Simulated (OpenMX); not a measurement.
# Energy of Ta along an even scaling of the cell

System: Ta (Fm-3m, 1 atom in the cell).
Method: Kohn-Sham DFT of a periodic cell, PBE, OpenMX 2013 PBE set, no spin polarisation (OpenMX 3.8.5).

The 7 runs differ only in the geometry, by an even scaling of the cell at fixed fractional positions. The structure derives from an entry of the Crystallography Open Database.

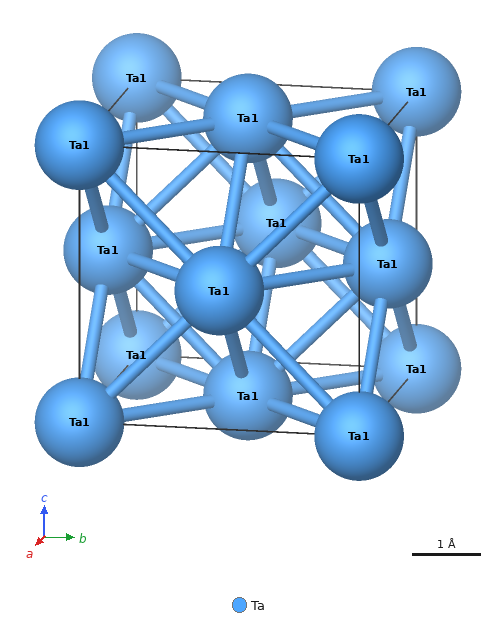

Figure 1. The structure of run 4 (ball-and-stick view of the cell 4 times as large as that of the calculation, set on its symmetry axes, seen slightly off an axis; atoms are numbered from 1 in the order of the input).

## Input of run 4
```
System.CurrrentDirectory             ./
System.Name                          Ta
DATA.PATH                            ./DFT_DATA13
level.of.stdout                      1
level.of.fileout                     1
Species.Number                       1
<Definition.of.Atomic.Species
  Ta  Ta7.0-s3p2d2f1         Ta_PBE13
Definition.of.Atomic.Species>

Atoms.Number                         1
Atoms.SpeciesAndCoordinates.Unit     FRAC
<Atoms.SpeciesAndCoordinates
    1  Ta    0.0000000000    0.0000000000    0.0000000000   6.500  6.500
Atoms.SpeciesAndCoordinates>

Atoms.UnitVectors.Unit               Ang
<Atoms.UnitVectors
     0.0000000000    2.1100000000    2.1100000000
     2.1100000000    0.0000000000    2.1100000000
     2.1100000000    2.1100000000    0.0000000000
Atoms.UnitVectors>

scf.XcType                           GGA-PBE
scf.SpinPolarization                 off
scf.ElectronicTemperature            580.226
scf.energycutoff                     350.0
scf.maxIter                          100
scf.EigenvalueSolver                 band
scf.Kgrid                            11 11 11
scf.Mixing.Type                      rmm-diisk
scf.Init.Mixing.Weight               0.05
scf.Min.Mixing.Weight                0.001
scf.Max.Mixing.Weight                0.3
scf.Mixing.History                   25
scf.Mixing.StartPulay                8
scf.criterion                        1.0e-8
scf.stress.tensor                    on
MD.Type                              nomd
```

Command:
```bash
openmx Ta.dat -nt 1 > Ta.std
```

Run 3 has the same physical settings and fractional positions; its lattice vectors (Å) are:
```
   0.000000    2.095838    2.095838
   2.095838    0.000000    2.095838
   2.095838    2.095838    0.000000
```

## Results, with one run withheld

```tsv
run	volume per atom (Å³)	free energy per atom, from the lowest run given (meV)
1	17.661	49.26
2	18.036	22.00
3	18.412	?
4	18.788	0.00
5	19.164	3.44
6	19.539	15.06
7	19.915	34.53
```

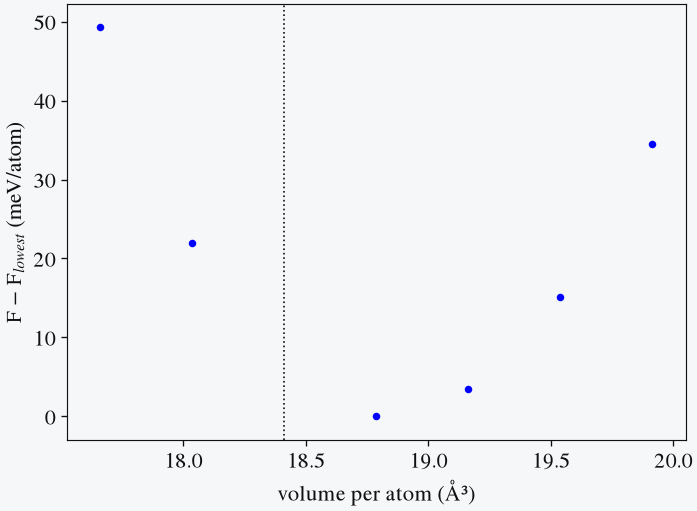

Figure 2. Free energy per atom of the runs given; the dotted line marks run 3.

What should run 3 give?

A cubic polynomial in V^(−2/3) (the Birch–Murnaghan form), fitted to the 6 runs given, misses them by at most 0.06 meV per atom. With x = V^(−2/3) − 0.14132 Å⁻², it reads F = −0.047384 + 133.88 x + 1.2933e+06 x² − 7.7189e+05 x³ (meV per atom). At run 3 it gives 5.91 meV per atom, and the run itself gives 5.99. The fit has its minimum at 18.834 Å³ per atom, where V d²F/dV² gives 195 GPa: the bulk modulus at this level, since symmetry fixes the shape and the positions.

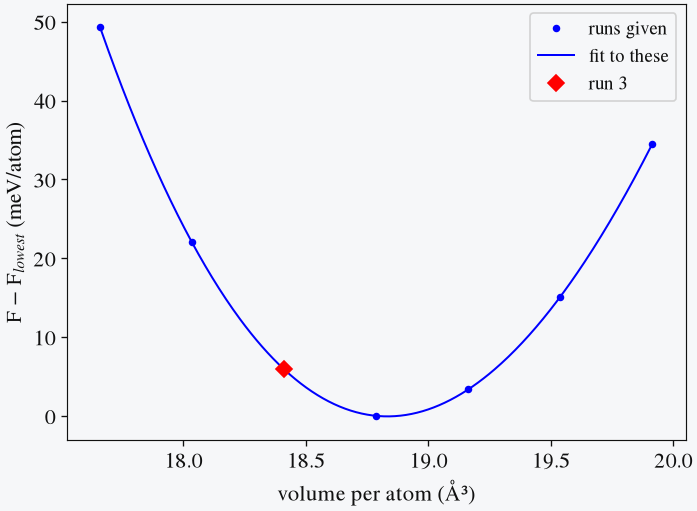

Figure 3. The fit and the withheld run.

## Some lines of the output (run 3)
```
[...]
  Cell_Volume =    124.251014838042 (Bohr^3)
        Total energy (Hartree) at MD = 1
   kloop=0
   kloop=1
   kloop=665
```

Notes: Spin–orbit coupling is left out, which matters for Ta. With a small basis of atomic orbitals these values can differ much from converged plane-wave results.

Cost: 7 timed runs behind this (PBE single point) took 45 to 52 s of wall time each (median 48 s), on one thread of Arm Neoverse V2. The hosts were shared with other jobs, which can slow a run.
